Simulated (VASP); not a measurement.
```
Zn Au
1.0
     3.15005    0.00000    0.00000
     0.00000    3.15005    0.00000
     0.00000    0.00000    3.15005
Zn Au
1 1
Direct
  0.50000 0.50000 0.50000
  0.00000 0.00000 0.00000
```

Space group Pm-3m; a structure from a database of computed crystals, not necessarily the ambient phase; computed pressure about −3 GPa in this cell.

All numbers below come from Kohn-Sham DFT of a periodic cell, PBEsol, VASP PAW PBE potentials, recommended (VASP).

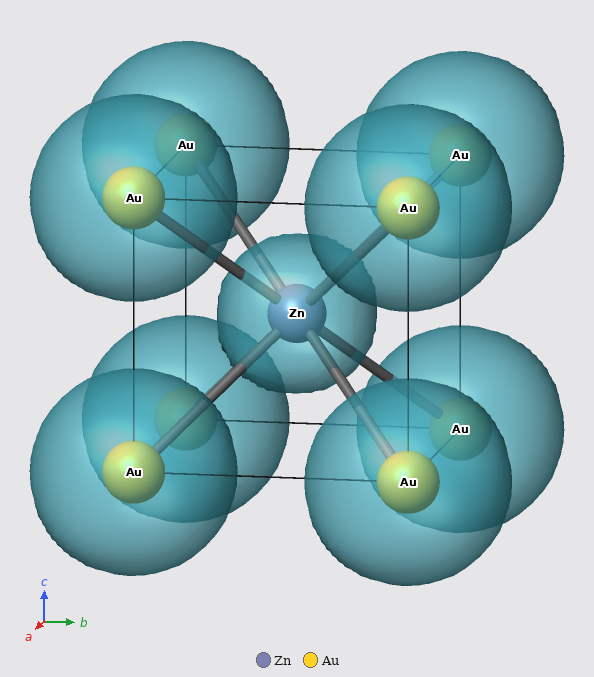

ZnAu. Isosurface of the valence pseudo-density at 0.4 e/Å³ (cyan), seen slightly off an axis. Sticks mark near contacts.

**How is the density connected at this value?**

At this value the density breaks into separate islands; it holds about 80 % of the electrons treated as valence. It bridges none of the near contacts. It is pinched off along the shortest Zn–Au (2.73 Å) contacts. On the grid the lowest density along these lines, outside the cores, is 0.27 e/Å³ (Zn–Au, 2.73 Å).

Time and hardware: the PBEsol single point behind this (2 atoms in its input) needed 15 s of wall time on one MPI rank of Intel Xeon Platinum 8488C (Sapphire Rapids). Launch command: `mpirun -np 1 vasp_std > vasp.out`. The host was shared, so the time is rough.
